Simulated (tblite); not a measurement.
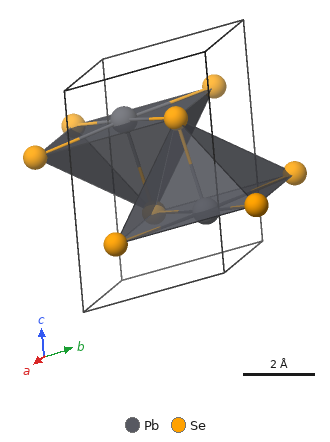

The input geometry (polyhedral view of the reduced cell, seen slightly off an axis; polyhedra are completed across the faces of the cell). An atom can appear more than once, as a periodic image.

**PbSe: single-point calculation**

System: PbSe (I4/mmm, 4 atoms in the cell).
Method: with the settings of its input (tblite 0.8.0).

The structure derives from a Materials Project entry. The geometry comes from this level: r2scan-rvv10. It belongs to a series of runs on one base structure; here: temperature = 0.1.

### Output
```
------------------------------------------------------------
  cycle        total energy    energy error   density error
------------------------------------------------------------
      1     -77.31411988164  -7.7073475E+01   7.7159723E-01
      2     -74.09984425008   3.2142756E+00   9.7829371E-01
      3     -80.27190497282  -6.1720607E+00   3.0262697E-01
      4     -80.81245795213  -5.4055298E-01   1.7585423E-02
      5     -80.79693412517   1.5523827E-02   4.7563982E-02
      6     -80.81182970232  -1.4895577E-02   7.8042222E-03
      7     -80.81217817969  -3.4847737E-04   8.2473887E-03
      8     -80.81253852234  -3.6034265E-04   3.2594345E-03
      9     -80.81260187979  -6.3357454E-05   4.2484460E-04
     10     -80.81260294747  -1.0676739E-06   9.5117447E-05
     11     -80.81260300367  -5.6202083E-08   1.3555346E-05
------------------------------------------------------------

 total:                                   0.381 sec
energy_per_cell -274.8778669958497
homo -8.952495091478873
lumo -7.998392907995734
stress [[-0.5337808159957836, 7.786082067928986e-16, 6.258299979918192e-15], [8.474863397621706e-16, -7.614130267945135, 2.670071114641274e-15], [6.2458675503592775e-15, 2.6866436311012797e-15, -0.5336754600449313]]
charges [0.30890808315963425, 0.3089080831605928, -0.3089037641133244, -0.3089037641121833]
electrons 20.0
```

This output came from the following input.

### Input
```python
import json
from ase import Atoms
from ase.build import make_supercell
from ase.units import Bohr, GPa, Hartree
from tblite.interface import Calculator

atoms = Atoms(['Pb', 'Pb', 'Se', 'Se'],
              cell=[[0.0, 6.53868961, 3.07366978], [3.07367114, 0.0, 3.07366978], [3.07367114, 6.53868961, 0.0]],
              scaled_positions=[[0.132425253, 0.850626896, 0.149373104], [0.850626896, 0.132425253, 0.867574747], [0.637313157, 0.345635694, 0.654364306], [0.345635694, 0.637313157, 0.362686843]],
              pbc=True)
cluster = make_supercell(atoms, [[2, 0, -2], [0, 2, 0], [1, -1, 1]])
calc = Calculator('GFN1-xTB', cluster.numbers, cluster.positions / Bohr, lattice=cluster.cell[:] / Bohr, periodic=cluster.pbc)
calc.set('temperature', 0.1 / Hartree)
calc.set('max-iter', 150)
res = calc.singlepoint()
levels = res.get('orbital-energies') * Hartree
nv = round(res.get('orbital-occupations').sum() / 2)
cells = len(cluster) // len(atoms)
out = {'energy_per_cell': res.get('energy') * Hartree / cells, 'homo': levels[nv - 1], 'lumo': levels[nv],
       'stress': (-res.get('virial') * Hartree / cluster.get_volume() / GPa).tolist(), 'charges': res.get('charges')[:len(atoms)].tolist(), 'electrons': 2 * nv / cells}
json.dump(out, open('results.json', 'w'))
for key, value in out.items():
    print(key, value)
```

Launched with:
```bash
python run.py
```

### Summary

| quantity | value |
| --- | --- |
| outcome | converged |
| space group (tolerance 0.01 Å) | I4/mmm (139) |
| electrons treated | 20 |
| total energy | −274.8779 eV |
| band gap | 0.95 eV |
| pressure | −2.89 GPa |
| hardware | 1 thread of Arm Neoverse V1, 24 GiB of memory available, shared host |
| wall time | 1.1 s |
| peak memory | 0.098 GiB |

Settings noted for this run: temperature = 0.1.
